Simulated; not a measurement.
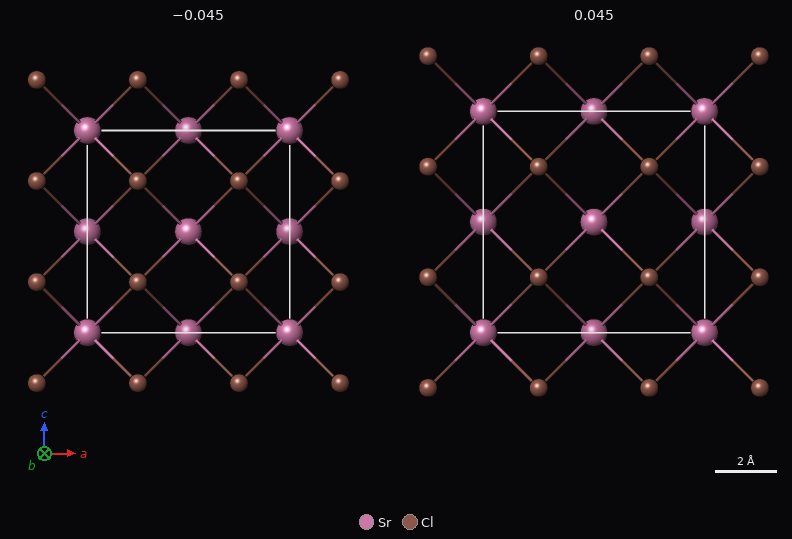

A crystal of SrCl₂ (set up in Fm-3m), under equal strain along all axes (cell held, atoms fixed by symmetry), with energies (extrapolated to zero smearing) counted from the relaxed crystal, which is the row at zero. The picture shows the first and the last member. Style: ball-and-stick. Shown: the conventional cell (2 times the calculation's cell), along the b axis. Lengths and directions refer to the drawn axes.

Computed with an electronic-structure code: DFT r2SCAN, scalar-relativistic, plane waves, PAW. Settings: plane-wave cutoff 500 eV; k-point mesh 6 × 6 × 4; occupations gaussian; smearing width 0.02 eV; no spin polarisation.

```csv
strain,energy (meV/atom),a (Å),band gap (eV)
−0.045,71.32,6.680,5.88
−0.03,?,?,?
−0.015,7.04,6.890,5.97
0.0,0.00,6.995,5.94
0.015,6.50,7.100,5.77
0.03,24.54,7.205,5.61
0.045,52.35,7.310,5.46
```

Question: Estimate the missing row from the others, and compare with the calculation.

Answer: A parabola through three neighbouring rows (−0.045, −0.015, 0.0) gives, with Lagrange weights, (0.3333)(71.32) + (1.0000)(7.04) + (−0.3333)(0.00) = 30.81 meV/atom. The calculation gives 29.94 meV/atom (a = 6.785 Å). The estimate is 0.87 meV/atom too high. For the gap a parabola through the rows −0.045, −0.015, 0.0 gives 5.95 eV, and the calculation 5.93 eV (semilocal gaps, lower than measured ones as a rule). From the first member to the last: Cl–Sr 2.893 → 3.165 Å.

The whole series:

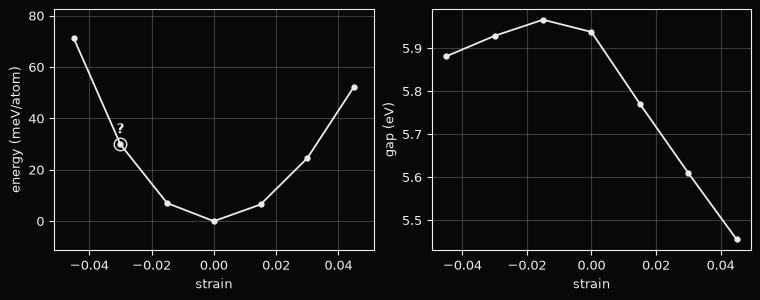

Whether another phase lies lower wasn't checked.

Timing: 7 of the runs behind this (r2SCAN single point; inputs of 6 atoms) needed 14 to 17 s of wall time each (median 16 s), on one thread of Arm Neoverse V2. Launch command: `dft run input.yaml --threads 1 --pin off --max-ram 2560MiB --backend cpu --events-out ev --progress --plain --runs-dir out`. The hosts were shared, so the times are rough. The program was a development build.
